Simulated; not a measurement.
# Calculations on Zn$_{16}$TeS$_{15}$ and related structures

## 1. Relaxation

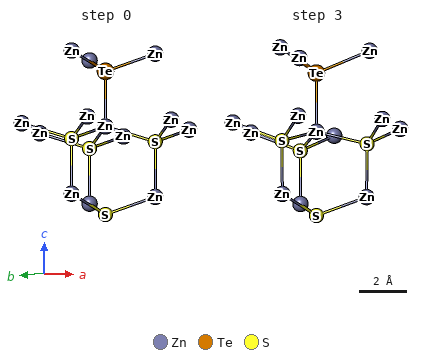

The structure of a defect cell of composition Zn16TeS15 before (left) and after (right) a relaxation, at one scale.

Style: ball-and-stick. Shown: the atoms within 4.2 Å of the atom that moves most (axes of the cell of the calculation (origin shifted)), from a free direction.

Level of theory: DFT, PBE, plane-wave PAW, default files, scalar-relativistic.

The input:
```yaml
crystal:
  lattice:
    - [7.622, 0.0, 0.0]
    - [-3.811, 6.6008456276, 0.0]
    - [0.0, 0.0, 12.468]
  atoms:
    - { symbol: Zn, position: [0.1666666666, 0.3333333334, 0.0] }
    - { symbol: Zn, position: [0.1666666666, 0.3333333334, 0.5] }
    - { symbol: Zn, position: [0.1666666666, 0.8333333334, 0.0] }
    - { symbol: Zn, position: [0.1666666666, 0.8333333334, 0.5] }
    - { symbol: Zn, position: [0.6666666666, 0.3333333334, 0.0] }
    - { symbol: Zn, position: [0.6666666666, 0.3333333334, 0.5] }
    - { symbol: Zn, position: [0.6666666666, 0.8333333334, 0.0] }
    - { symbol: Zn, position: [0.6666666666, 0.8333333334, 0.5] }
    - { symbol: Zn, position: [0.3333333334, 0.1666666666, 0.25] }
    - { symbol: Zn, position: [0.3333333334, 0.1666666666, 0.75] }
    - { symbol: Zn, position: [0.3333333334, 0.6666666666, 0.25] }
    - { symbol: Zn, position: [0.3333333334, 0.6666666666, 0.75] }
    - { symbol: Zn, position: [0.8333333334, 0.1666666666, 0.25] }
    - { symbol: Zn, position: [0.8333333334, 0.1666666666, 0.75] }
    - { symbol: Zn, position: [0.8333333334, 0.6666666666, 0.25] }
    - { symbol: Zn, position: [0.8333333334, 0.6666666666, 0.75] }
    - { symbol: Te, position: [0.1666666666, 0.3333333334, 0.1925] }
    - { symbol: S, position: [0.1666666666, 0.3333333334, 0.6925] }
    - { symbol: S, position: [0.1666666666, 0.8333333334, 0.1925] }
    - { symbol: S, position: [0.1666666666, 0.8333333334, 0.6925] }
    - { symbol: S, position: [0.6666666666, 0.3333333334, 0.1925] }
    - { symbol: S, position: [0.6666666666, 0.3333333334, 0.6925] }
    - { symbol: S, position: [0.6666666666, 0.8333333334, 0.1925] }
    - { symbol: S, position: [0.6666666666, 0.8333333334, 0.6925] }
    - { symbol: S, position: [0.3333333334, 0.1666666666, 0.4425] }
    - { symbol: S, position: [0.3333333334, 0.1666666666, 0.9425] }
    - { symbol: S, position: [0.3333333334, 0.6666666666, 0.4425] }
    - { symbol: S, position: [0.3333333334, 0.6666666666, 0.9425] }
    - { symbol: S, position: [0.8333333334, 0.1666666666, 0.4425] }
    - { symbol: S, position: [0.8333333334, 0.1666666666, 0.9425] }
    - { symbol: S, position: [0.8333333334, 0.6666666666, 0.4425] }
    - { symbol: S, position: [0.8333333334, 0.6666666666, 0.9425] }
kpoints:
  mp_grid: { grid: [3, 3, 2] }
scf:
  occupations: { method: fermi_dirac, width: 0.01 }
hamiltonian:
  xc: pbe
  pseudopotentials: { kind: paw }
output:
  forces: true
  stress: true
  populations: true
  efg:
    quadrupole_moments_barn: { Zn: 0.122, S: -0.0694 }
    contact_densities: true
relax:
  f_tol: 0.03
  max_steps: 40
```

Launched with:
```bash
dft run input.yaml --threads 1 --pin off --max-ram 3072MiB --backend cpu --events-out ev --progress --plain --runs-dir out
```

### Describe what moved and what it gained.

The largest move is that of Zn1, 0.23 Å along −c. By element the largest moves are Zn 0.23 Å, S 0.10 Å, Te 0.08 Å. The cell doesn't change. Some distances before and after: Zn11–Te17 2.314 → 2.523 Å, Zn1–Te17 2.400 → 2.551 Å, Zn10–S26 2.400 → 2.317 Å, Zn10–S18 2.314 → 2.337 Å. Among the angles between lasting bonds that change: Zn1–S28–Zn12 108.0° → 104.0°, Zn3–S28–Zn12 108.0° → 111.5°, Te17–Zn1–S26 108.0° → 104.6°. The energy falls by 1.080 eV per cell of the calculation in 3 geometry steps. The largest force component goes from 2.5 to 0.014 eV/Å.

Limits of the set-up: the periodic images lie only 7.6 Å apart, so the values are limited by the cell's size.

## 2. Relaxation

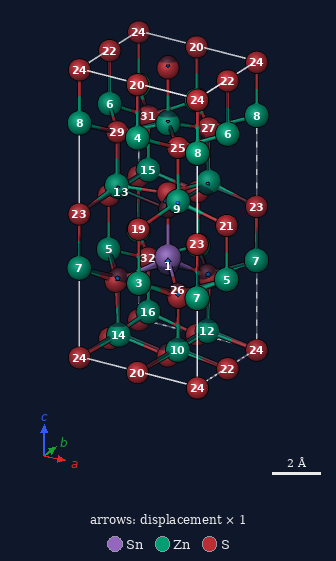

A relaxation of a defect cell of composition Zn$_{15}$SnS$_{16}$. The starting structure is drawn faded, the final one solid; blue arrows show the displacements, at their true length.

The picture is a ball-and-stick view of the cell of the calculation (origin shifted), seen slightly off an axis.

Computed with an electronic-structure code, DFT, PBE, plane-wave PAW, default files, scalar-relativistic. Settings: plane-wave cutoff 420 eV; k-point mesh 3 × 3 × 2; occupations fermi dirac; smearing width 0.01 eV; no spin polarisation; atoms relaxed in a fixed cell; force threshold 0.03 eV/Å; at most 40 steps.

Atoms of which element are displaced furthest, and by how much?

Sulfur: up to 0.68 Å, against 0.29 Å for tin.

What happened in the run?

Over 7 geometry steps the energy falls by 2.510 eV per cell of the calculation. Largest force component: 3.3 eV/Å at the start, 0.0057 eV/Å at the end. The largest move is that of an S atom, 0.68 Å along +c. By element the largest moves are S 0.68 Å, Sn 0.29 Å, Zn 0.15 Å. The lattice vectors keep their values. Among the contacts that change: S–Sn 2.400 → 2.788 Å, S–Sn 2.314 → 2.628 Å, S–Zn 2.400 → 2.302 Å, S–Zn 2.400 → 2.326 Å. Among the angles between lasting bonds that change: S–Zn–S 108.0° → 93.4°, Sn–S–Zn 108.0° → 93.9°, S–Sn–S 110.9° → 100.5°.

Limits of the set-up: the periodic images lie only 7.6 Å apart, so the values are limited by the cell's size.

## 3. Defect

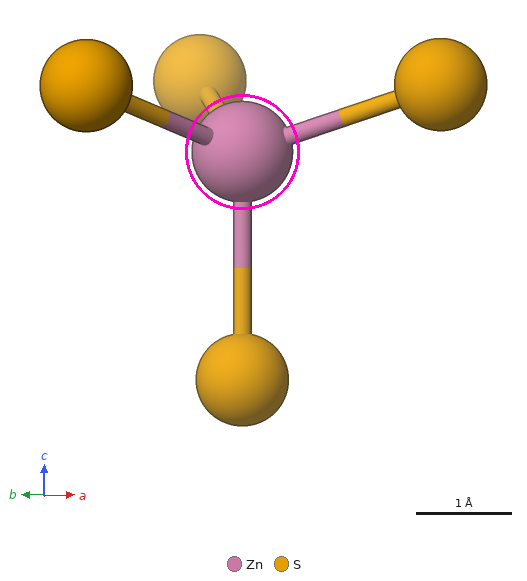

Perfect ZnS. The picture is a ball-and-stick view of the atoms within 3.3 Å of one point, seen from a free direction.

Theory: DFT, PBE, plane-wave PAW, default files, scalar-relativistic. (plane-wave cutoff 420 eV; k-point mesh 3 × 3 × 2; occupations fermi dirac; smearing width 0.01 eV; no spin polarisation) The axes drawn are those of the host's conventional cell.

A zinc atom is replaced by tin at the ringed place, in charge state 0. The supercell has 32 sites, and the atoms are relaxed at the host's cell.

Question: How do the neighbours respond?

Answer: In the host the Zn atom has 4 S at 2.31 to 2.40 Å; the Sn atom ends with 4 S at 2.63 to 2.79 Å. Of the host's atoms, a sulfur atom moves furthest from its site, by 0.69 Å. The Sn atom itself moves about 0.31 Å from where it was put, the exact value depending on how a shift of the host is counted. Relaxing the atoms from the host's sites lowers the energy by 2.51 eV.

The relaxed defect, seen from the same direction:

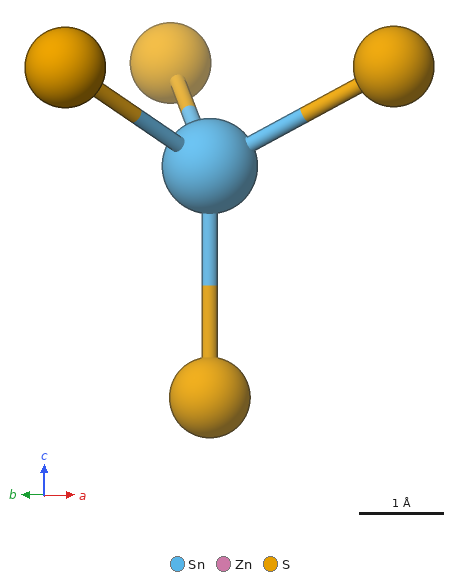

Limits of the set-up: the periodic images lie only 7.6 Å apart, so the values are limited by the cell's size.

Time and hardware: of two timed runs behind this (inputs of 32 atoms), the shorter took 6 min of wall time and the longer 10 min, on one thread of Arm Neoverse V1. The machines were shared with other jobs. The program was a development build.
